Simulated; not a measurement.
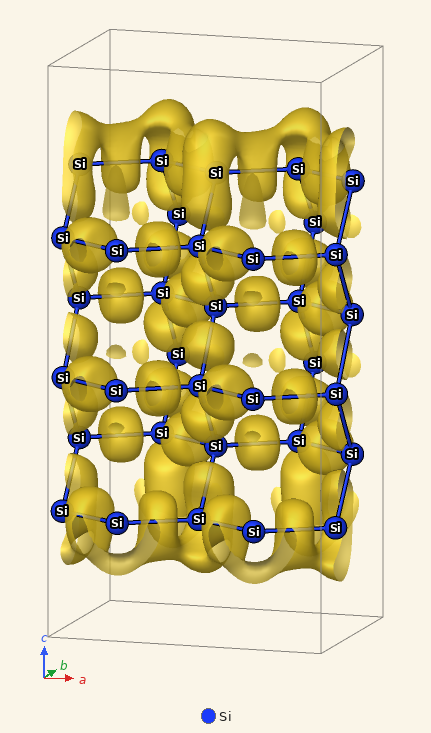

The picture shows: Si (slab). Isosurface of the ELF at 0.75 (yellow), seen slightly off an axis. Core shells and regions of very low density are left out. Sticks mark near contacts.

All numbers below come from DFT PBEsol, scalar-relativistic, plane waves, PAW.

Q: Describe the localisation domains.

A: The ELF exceeds this value in 14 regions between bonded Si–Si atoms and channels that run through the cell in one direction, counted in one cell of 12 atoms. Counts are for one cell; the picture repeats the cell along the surface.

Values along some short contacts:
Si–Si (2.26 Å): the ELF peaks at about 0.95 between the atoms. Si–Si (2.31 Å): the ELF peaks at about 0.95 between the atoms.

Run time: the PBEsol relaxation behind this (12 atoms in its input) needed 3.7 min on one thread of Intel Xeon Platinum 8259CL (Skylake/Cascade Lake), with a peak memory of 0.82 GiB. The host was shared, and the program was a development build.
